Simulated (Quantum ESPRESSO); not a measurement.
## MoS$_{2}$: single-point calculation (part 2 of 2)

The same run, continued: MoS$_{2}$ (P6₃/mmc, 6 atoms in the cell); Kohn-Sham DFT of a periodic cell, PBE, SG15 PBE 1.2, no spin polarisation (Quantum ESPRESSO 7.5); cutoff 952.4 eV, 10×10×3 k-mesh, fermi-dirac of 0.05 eV. The structure derives from an entry of the Crystallography Open Database. The volume is scaled by 0.98.

Geometry of the input (Å; fractional positions):
```
3.1477  0.0000  0.0000
-1.5739  2.7260  0.0000
0.0000  0.0000  12.2413
Mo 0.6667  0.3333  0.7500
Mo 0.3333  0.6667  0.2500
S  0.6667  0.3333  0.3770
S  0.3333  0.6667  0.8770
S  0.6667  0.3333  0.1230
S  0.3333  0.6667  0.6230
```

### Log, continued
```
   -50.1607 -50.1607 -24.5173 -24.5173 -24.2996 -24.2996 -24.2247 -24.2247
    -2.0063  -1.8369  -1.7110  -1.5327   4.7274   5.0569   5.7155   6.0243
     6.1912   6.8837   7.4563   7.5364   8.5626   8.9693   9.4273   9.5622
     9.5965   9.8494  12.8620  12.9620  13.0348  13.5372  14.0775  14.7611
    14.9849  15.1738  17.1841  17.9102

          k = 0.0000 0.4619 0.0857 (  7021 PWs)   bands (ev):

   -50.1607 -50.1607 -24.5173 -24.5173 -24.2996 -24.2996 -24.2247 -24.2247
    -1.9781  -1.9032  -1.6425  -1.5631   4.7987   4.9618   5.7487   5.8570
     6.4711   6.7704   7.4753   7.5153   8.6315   8.8219   9.4702   9.5547
     9.6723   9.8034  12.8835  12.9330  13.1436  13.3793  14.3071  14.7340
    14.8657  15.0715  17.3449  17.7469

          k = 0.0000-0.5774 0.0000 (  7030 PWs)   bands (ev):

   -50.1565 -50.1565 -24.5562 -24.5562 -24.2913 -24.2913 -24.2338 -24.2338
    -1.7360  -1.6231  -1.5825  -1.4832   4.5081   4.8280   5.5143   5.7532
     6.0737   6.7543   7.3344   7.4162   8.5277   8.7884   9.5552   9.7611
     9.8670   9.9930  12.9383  12.9858  13.3474  13.6213  14.2174  14.8151
    15.1524  15.2665  16.6852  16.9547

          k = 0.0000-0.5774 0.0857 (  7022 PWs)   bands (ev):

   -50.1565 -50.1565 -24.5562 -24.5562 -24.2913 -24.2913 -24.2338 -24.2338
    -1.7180  -1.6704  -1.5386  -1.4978   4.5794   4.7389   5.5365   5.6244
     6.3244   6.6329   7.3539   7.3947   8.5809   8.7092   9.6067   9.7096
     9.9059   9.9674  12.9484  12.9719  13.4244  13.5610  14.3880  14.8280
    14.9264  15.1514  16.8412  17.0889

          k = 0.1000 0.1732 0.0000 (  6992 PWs)   bands (ev):

   -50.1885 -50.1885 -24.3545 -24.3544 -24.2493 -24.2493 -24.1663 -24.1663
    -3.3458  -3.0755  -2.3292  -1.9240   4.7723   5.7902   7.0658   7.1424
     7.1498   7.9996   8.2492   8.3594   8.3740   8.4001   9.4105  10.0680
    10.2204  10.4768  12.7358  13.0952  13.1994  13.3208  13.3850  13.4784
    14.1375  14.2969  18.6996  18.8662

          k = 0.1000 0.1732 0.0857 (  6984 PWs)   bands (ev):

   -50.1885 -50.1885 -24.3545 -24.3545 -24.2493 -24.2493 -24.1663 -24.1663
    -3.2932  -3.1633  -2.2089  -2.0116   4.9607   5.4342   7.1135   7.1380
     7.4658   7.8810   8.2636   8.3119   8.3912   8.3991   9.4811   9.7495
    10.3918  10.4651  12.8438  13.0195  13.2450  13.3083  13.3925  13.4372
    14.1819  14.2609  18.7482  18.8315

          k = 0.1000 0.2887 0.0000 (  6997 PWs)   bands (ev):

   -50.1763 -50.1763 -24.3601 -24.3601 -24.3305 -24.3304 -24.2006 -24.2006
    -2.8216  -2.5725  -2.0845  -1.7541   5.1151   5.8365   6.5765   6.6199
     6.8954   7.1128   7.5378   7.8115   8.6955   8.7370   9.3496   9.7768
     9.7894   9.8554  12.3184  12.9828  13.0379  13.2187  13.4980  13.7758
    14.5960  14.9723  19.2345  19.4950

          k = 0.1000 0.2887 0.0857 (  7009 PWs)   bands (ev):

   -50.1763 -50.1763 -24.3601 -24.3601 -24.3305 -24.3304 -24.2006 -24.2006
    -2.7751  -2.6573  -1.9799  -1.8214   5.2536   5.5960   6.5612   6.6170
     7.0426   7.1241   7.6012   7.7512   8.7055   8.7257   9.4011   9.5873
     9.8405   9.8596  12.4915  12.8135  13.0660  13.1907  13.5855  13.7230
    14.6928  14.8800  19.1316  19.2570

          k = 0.1000 0.4041 0.0000 (  7009 PWs)   bands (ev):

   -50.1641 -50.1641 -24.4686 -24.4686 -24.3063 -24.3063 -24.2351 -24.2351
    -2.2090  -2.0095  -1.7993  -1.5721   5.0045   5.3683   5.9665   6.2002
     6.3988   7.0059   7.2216   7.5515   8.7246   8.8515   8.9584   9.2352
     9.7759   9.8444  12.4637  13.0248  13.1635  13.4782  13.6696  14.3807
    14.7451  15.3770  18.0218  18.8142

          k = 0.1000 0.4041 0.0857 (  7002 PWs)   bands (ev):

   -50.1641 -50.1641 -24.4686 -24.4686 -24.3063 -24.3063 -24.2351 -24.2351
    -2.1745  -2.0840  -1.7179  -1.6135   5.0821   5.2614   5.9982   6.0931
     6.5856   6.8385   7.3733   7.5190   8.7336   8.7889   9.0254   9.1518
     9.8038   9.8349  12.6097  12.8976  13.1822  13.2912  13.9484  14.2541
    14.8904  15.2018  18.1414  18.5008

          k = 0.1000 0.5196 0.0000 (  7026 PWs)   bands (ev):

   -50.1565 -50.1565 -24.5347 -24.5347 -24.2913 -24.2913 -24.2564 -24.2564
    -1.7515  -1.6281  -1.5827  -1.4652   4.7104   5.0176   5.5306   5.6485
     6.1858   6.8380   7.2284   7.4350   8.5733   8.8062   8.9338   9.0351
    10.0206  10.1785  12.8558  13.0461  13.3408  13.6557  14.1305  14.5387
    14.8771  15.3995  17.0136  17.4475

          k = 0.1000 0.5196 0.0857 (  7018 PWs)   bands (ev):

   -50.1565 -50.1565 -24.5347 -24.5347 -24.2913 -24.2913 -24.2564 -24.2564
    -1.7322  -1.6806  -1.5317  -1.4830   4.7787   4.9318   5.5429   5.5916
     6.3572   6.6560   7.3363   7.4267   8.6155   8.7503   8.9258   9.0047
    10.0686  10.1455  12.9034  12.9973  13.3994  13.5449  14.3315  14.6161
    14.7958  15.1317  17.2398  17.5155

          k = 0.2000 0.3464 0.0000 (  6990 PWs)   bands (ev):

   -50.1654 -50.1654 -24.4363 -24.4363 -24.3089 -24.3088 -24.2532 -24.2532
    -2.2850  -2.0754  -1.8298  -1.5839   5.1795   5.5736   6.1689   6.3411
     6.6986   6.7937   7.0000   7.5303   8.3076   8.3395   9.3419   9.4105
     9.8084   9.8151  12.2361  13.1083  13.1988  13.2726  13.4760  13.9760
    14.8678  15.5298  18.8406  19.1634

          k = 0.2000 0.3464 0.0857 (  7001 PWs)   bands (ev):

   -50.1654 -50.1654 -24.4363 -24.4363 -24.3089 -24.3088 -24.2532 -24.2532
    -2.2484  -2.1526  -1.7437  -1.6297   5.2661   5.4617   6.2080   6.2949
     6.6734   6.6839   7.2641   7.4952   8.2983   8.3154   9.3230   9.3624
     9.8142   9.8181  12.4169  12.8018  13.2307  13.3065  13.6383  13.8802
    15.0341  15.3610  18.8736  19.0099

          k = 0.2000 0.4619 0.0000 (  7021 PWs)   bands (ev):

   -50.1565 -50.1565 -24.4896 -24.4896 -24.3034 -24.3034 -24.2914 -24.2913
    -1.7752  -1.6370  -1.5809  -1.4379   5.1063   5.3763   5.4864   5.5920
     6.5948   6.9198   7.0284   7.5612   7.7288   8.0339   8.7412   9.1200
    10.0239  10.1397  12.6003  13.1093  13.4533  13.4563  13.7037  14.2940
    14.9615  15.7194  17.7522  18.3374

          k = 0.2000 0.4619 0.0857 (  7021 PWs)   bands (ev):

   -50.1565 -50.1565 -24.4896 -24.4896 -24.3034 -24.3034 -24.2914 -24.2913
    -1.7539  -1.6961  -1.5206  -1.4605   5.1651   5.2955   5.5232   5.5714
     6.6050   6.7384   7.2629   7.4976   7.8261   7.9804   8.7986   8.9959
    10.0575  10.1142  12.7229  12.9757  13.4398  13.4614  13.8507  14.1439
    15.1342  15.5014  17.9869  18.3040

          k = 0.2000 0.5774 0.0000 (  7024 PWs)   bands (ev):

   -50.1531 -50.1531 -24.5082 -24.5082 -24.3241 -24.3241 -24.2847 -24.2846
    -1.5454  -1.4693  -1.4606  -1.3916   5.0955   5.2111   5.3045   5.3421
     6.3340   6.8474   7.1362   7.5702   7.6731   7.9892   8.4510   8.9083
    10.2423  10.4328  12.6916  12.7834  13.5300  13.8253  13.9045  14.4241
    15.0204  15.7119  17.3210  17.6490

          k = 0.2000 0.5774 0.0857 (  7039 PWs)   bands (ev):

   -50.1531 -50.1531 -24.5082 -24.5082 -24.3241 -24.3241 -24.2847 -24.2846
    -1.5343  -1.5046  -1.4271  -1.4009   5.1401   5.2026   5.2966   5.3118
     6.3965   6.6130   7.3467   7.5221   7.7840   7.9622   8.5061   8.7527
    10.2944  10.3875  12.7184  12.7647  13.6697  13.8051  13.9500  14.2175
    15.1625  15.5000  17.5278  17.7324

          k = 0.3000 0.5196 0.0000 (  7050 PWs)   bands (ev):

   -50.1518 -50.1518 -24.4707 -24.4707 -24.3777 -24.3777 -24.2821 -24.2821
    -1.4672  -1.4130  -1.4098  -1.3571   5.0247   5.1846   5.5167   5.6781
     6.6418   6.6669   7.0079   7.1967   7.2483   7.6175   8.4625   8.7920
    10.3830  10.5485  12.4741  12.5525  13.2137  13.9740  14.1927  14.2456
    15.3990  15.7844  17.3391  18.1474

          k = 0.3000 0.5196 0.0857 (  7053 PWs)   bands (ev):

   -50.1518 -50.1518 -24.4707 -24.4707 -24.3777 -24.3777 -24.2821 -24.2821
    -1.4596  -1.4391  -1.3841  -1.3643   5.0583   5.1362   5.5740   5.6565
     6.6238   6.6844   6.8765   6.9698   7.5911   7.7699   8.4361   8.6403
    10.4199  10.5018  12.4964  12.5348  13.4278  13.8685  14.1242  14.1723
    15.4632  15.6549  17.7192  18.1915

     the Fermi energy is    11.7266 ev

!    total energy              =    -356.49790480 Ry
     estimated scf accuracy    <          5.6E-10 Ry
     smearing contrib. (-TS)   =      -0.00000018 Ry
     internal energy E=F+TS    =    -356.49790462 Ry

     The total energy is F=E-TS. E is the sum of the following terms:
     one-electron contribution =    -174.19864766 Ry
     hartree contribution      =     108.57258109 Ry
     xc contribution           =     -49.55724045 Ry
     ewald contribution        =    -241.31459761 Ry

     convergence has been achieved in   9 iterations

     Forces acting on atoms (cartesian axes, Ry/au):

     atom    1 type  1   force =    -0.00000000   -0.00000000    0.00000000
     atom    2 type  1   force =     0.00000000    0.00000000   -0.00000000
     atom    3 type  2   force =    -0.00000000   -0.00000000    0.01129644
     atom    4 type  2   force =     0.00000000    0.00000000    0.01129644
     atom    5 type  2   force =    -0.00000000   -0.00000000   -0.01129644
     atom    6 type  2   force =     0.00000000    0.00000000   -0.01129644

     Total force =     0.022593     Total SCF correction =     0.000014

     Computing stress (Cartesian axis) and pressure

          total   stress  (Ry/bohr**3)                   (kbar)     P=       53.66
   0.00034499  -0.00000000  -0.00000000           50.75       -0.00       -0.00
  -0.00000000   0.00034499  -0.00000000           -0.00       50.75       -0.00
   0.00000000   0.00000000   0.00040435            0.00        0.00       59.48

=------------------------------------------------------------------------------=
   JOB DONE.
=------------------------------------------------------------------------------=
```

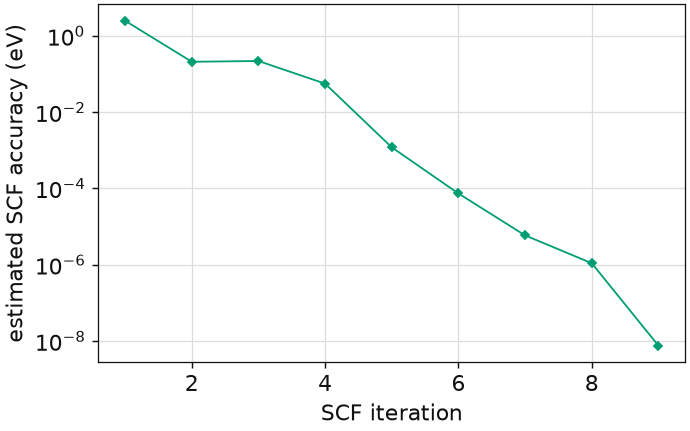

Fig. 1: Convergence of the self-consistent field: estimated SCF accuracy against the iteration. The field takes 9 iterations in all.

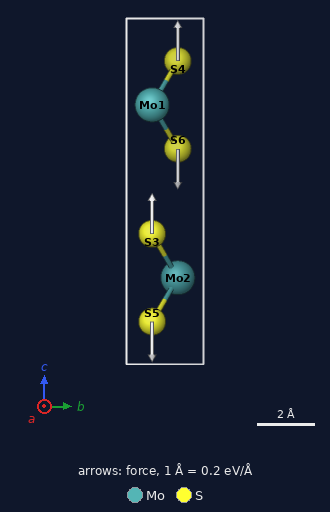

Fig. 2: Forces on the atoms as white arrows (ball-and-stick view of the cell of the calculation, along the a axis; atoms are numbered from 1 in the order of the input). The largest act on all 4 S atoms (0.29 eV/Å). The geometry is not a stationary point of this energy.

### Summary

| quantity | value |
| --- | --- |
| outcome | converged |
| space group (tolerance 0.01 Å) | P6₃/mmc (194) |
| electrons treated | 52 |
| free energy | −4850.4011 eV |
| Fermi energy | 11.727 eV |
| gap on the k-point mesh | 0.92 eV |
| pressure | 5.37 GPa |
| largest force (length of the vector) | 0.290 eV/Å |
| wall time | 53 s (CPU time 1.8 min) |
| peak memory | 0.3 GiB |

### Remarks

The cell is under a pressure of 5.4 GPa at this level, so it is not at its volume of zero pressure.

Hardware: 2 MPI ranks of Arm Neoverse V1. The host was shared with other jobs.
